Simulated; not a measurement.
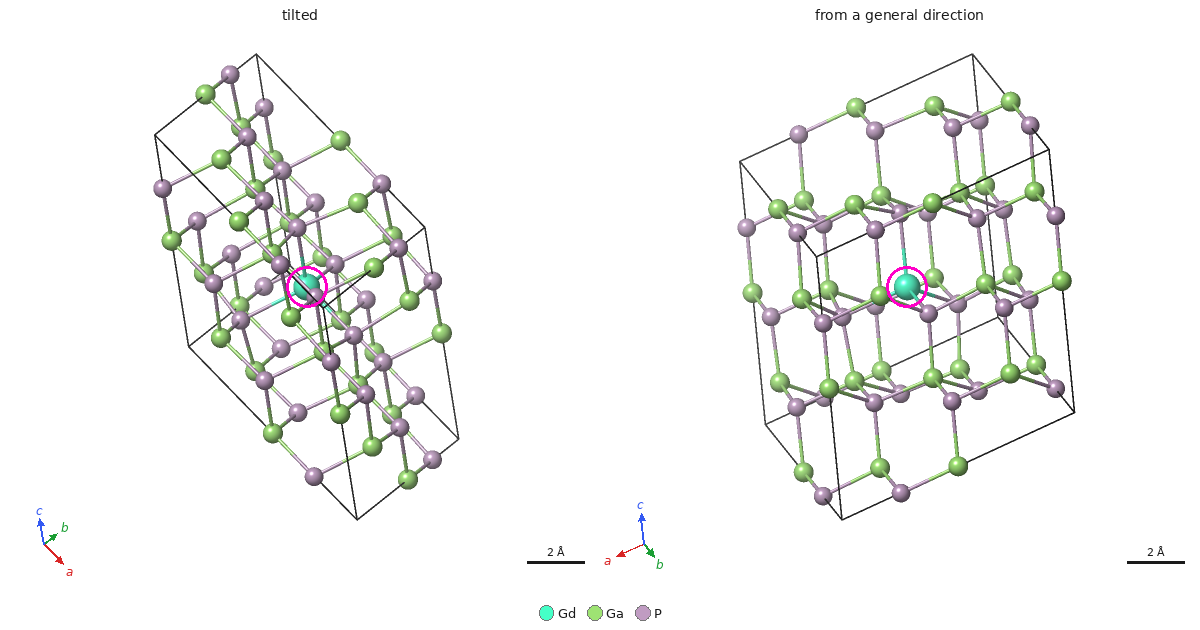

This ball-and-stick model is shown slightly off an axis and from a general direction. The parallelepiped is the supercell. The host is GaP, in a cell of 32 sites, and the cell is neutral. A ring marks the defect's site.

> Which defect is modelled here, and what are its neighbours?

Gadolinium on a gallium site (a substitutional impurity). It is bonded to four P in a tetrahedral arrangement at about 2.6 Å.

The atoms were relaxed in the host's cell with DFT PBEsol, scalar-relativistic, plane waves, PAW.

The PBEsol relaxation behind this (32 atoms in its input) needed 64 s of wall time on 8 threads of Arm Neoverse V2, with a peak memory of 2.5 GiB. The machine was shared, and the program was a development build.
